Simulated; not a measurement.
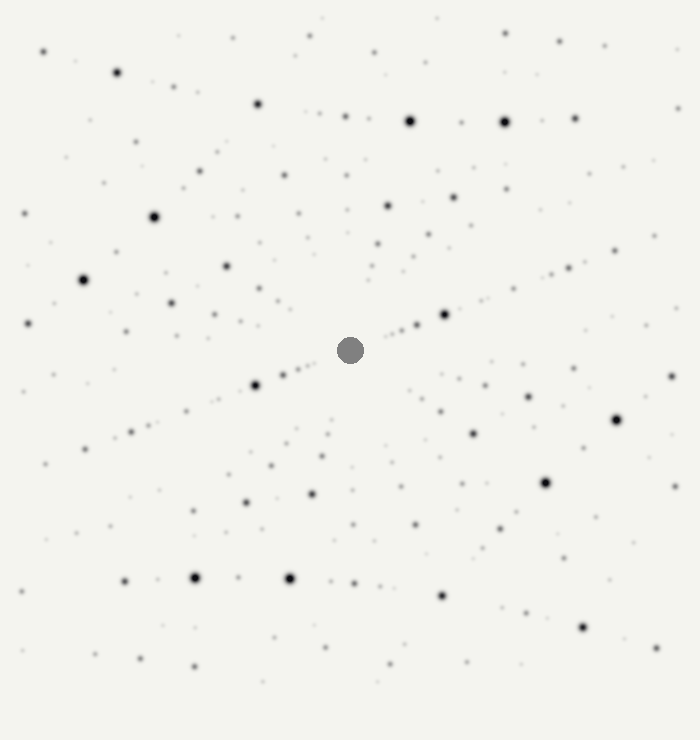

Simulated back-reflection Laue pattern (white X-rays, 0.45 to 2.2 Å, flat plate covering ±45° about the beam, kinematic intensities, seen from the source).

Question: Which symmetry elements lie along the beam?

Answer: 2mm: a twofold axis with two mirror lines.

The crystal is Ge, space group Fd-3m (No. 227), a = 5.675 Å. Structure: the end point of a relaxation with DFT PBEsol, scalar-relativistic, plane waves, PAW.

Question: Which direction points towards the source?

Answer: [110] or one equivalent to it by a rotation of the Laue group. In Laue class m-3m no other family of directions with a member of indices 0 and ±1 has this symmetry.

The PBEsol cell relaxation behind this (2 atoms in its input) took 12 s of wall time on one thread (processor not recorded). The program was a development build.
